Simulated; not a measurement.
The calculation's input:

```
crystal:
  lattice:
    - [4.4026022057, 0.0, 0.0]
    - [0.0, 4.4026022057, 0.0]
    - [0.0, 0.0, 4.4026022057]
  atoms:
    - { symbol: Ta, position: [-0.0204424556, 0.5, 0.5] }
    - { symbol: Ta, position: [0.5053816421, 0.0, 0.5] }
    - { symbol: Ta, position: [0.5053816421, 0.5, 0.0] }
    - { symbol: Ta, position: [0.0087834596, 0.0, 0.0] }
    - { symbol: C, position: [0.5039215033, 0.0, 0.0] }
    - { symbol: C, position: [0.0047862775, 0.5, 0.0] }
    - { symbol: C, position: [0.0047862775, 0.0, 0.5] }
basis:
  ecutwfc: 420
kpoints:
  mp_grid: { grid: [10, 10, 10] }
hamiltonian:
  xc: pbesol
scf:
  occupations: { method: gaussian, width: 0.15 }
output:
  forces: true
  stress: true
  eigenvalues: true
  write_density: true
  write_potential: true
  elf: true
  volumetric_format: npy
```

Run with:

```sh
dft run input.yaml --threads 2 --pin off --max-ram 5120MiB --backend cpu --events-out ev --progress --plain --runs-dir out
```

Below, planes, directions and counts refer to the conventional cell (a = 4.40 Å, b = 4.40 Å, c = 4.40 Å, α = 90.00°, β = 90.00°, γ = 90.00°).

Space group P4mm; a cell that goes back to a database of computed crystals (as listed there, or changed since), not necessarily the ambient phase; not relaxed (largest force 0.7 eV/Å).

Computed with DFT PBEsol, scalar-relativistic, plane waves, PAW.

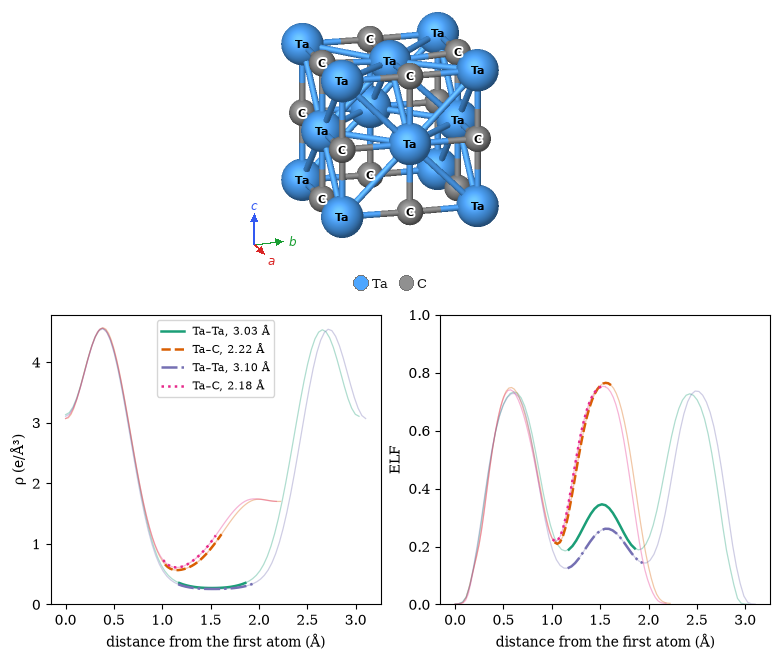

Ta4C3. Valence charge density (pseudo) and ELF along straight lines between neighbouring atoms. Thin, pale parts lie inside the atomic spheres. The structure is drawn too.

Core electrons are frozen (PAW), and the valence fields are smoothed inside the atomic spheres.

### Compare the contacts.

Ta–Ta (3.03 Å): the density is about 0.27 e/Å³ at the midpoint; the ELF is about 0.35 at the midpoint.
Ta–C (2.22 Å): the density is about 0.57 e/Å³ at the midpoint; the ELF peaks at about 0.75 in the valence shell of C, 0.7 Å from its nucleus, and is about 0.25 at the midpoint.
Ta–Ta (3.10 Å): the density is about 0.26 e/Å³ at the midpoint; the ELF is about 0.25 at the midpoint: no localised pair shows between them.
Ta–C (2.18 Å): ρ at the midpoint is about 0.63 e/Å³; the ELF peaks at about 0.75 in the valence shell of C, 0.7 Å from its nucleus, and is about 0.25 at the midpoint.

The PBEsol single point behind this (7 atoms in its input) took 16 s (wall time) on 2 threads of virtual AMD Turin (Zen 5), with a peak memory of 0.6 GiB. The host was shared, so the time is rough. The program was a development build.
